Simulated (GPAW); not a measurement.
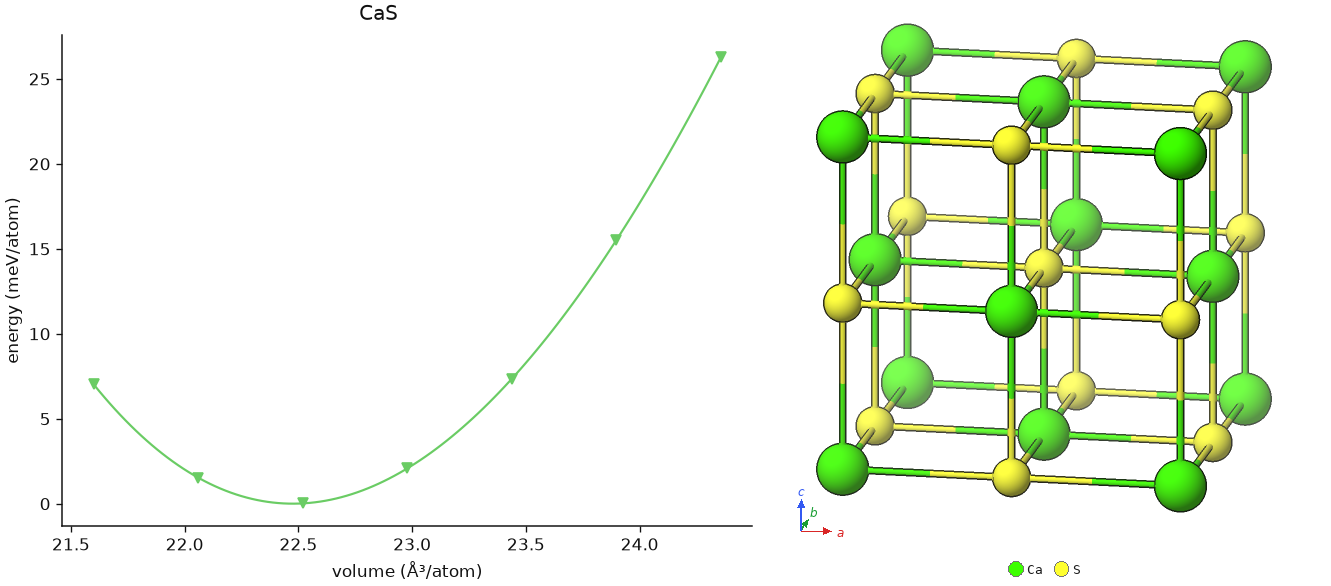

The picture above shows the energy against volume for CaS, space group Fm-3m (No. 225). The conventional cell is drawn beside the plot.

Starting cell:
```
CELL_PARAMETERS angstrom
0.00000 2.84300 2.84300
2.84300 0.00000 2.84300
2.84300 2.84300 0.00000
ATOMIC_POSITIONS crystal
Ca 0.00000 0.00000 0.00000
S 0.50000 0.50000 0.50000
```

Calculation (GPAW 26.7.0): PAW DFT in plane waves, on a grid or in atomic orbitals, no spin polarisation; energies at scaled volumes of the given cell, shape and fractions fixed, counted from the fit's minimum, third-order Birch-Murnaghan fit. Level: PBEsol.

k mesh 8×8×8; occupations Fermi–Dirac; smearing width 0.05 eV; potentials PAW data sets made by gpaw setup for the functional; wave cutoff 600 eV; program settings basis pw.

**How stiff is the solid, and where is its volume at rest?**

A third-order Birch–Murnaghan fit gives V0 = 22.48 Å³/atom, B0 = 61.5 GPa and B′ = 4.2.

Time and hardware: the PBEsol equation of state behind this (2 atoms in its input) needed 53 s of wall time on one thread of Intel Xeon 6975P-C (Granite Rapids). The host was shared, so the time is rough.
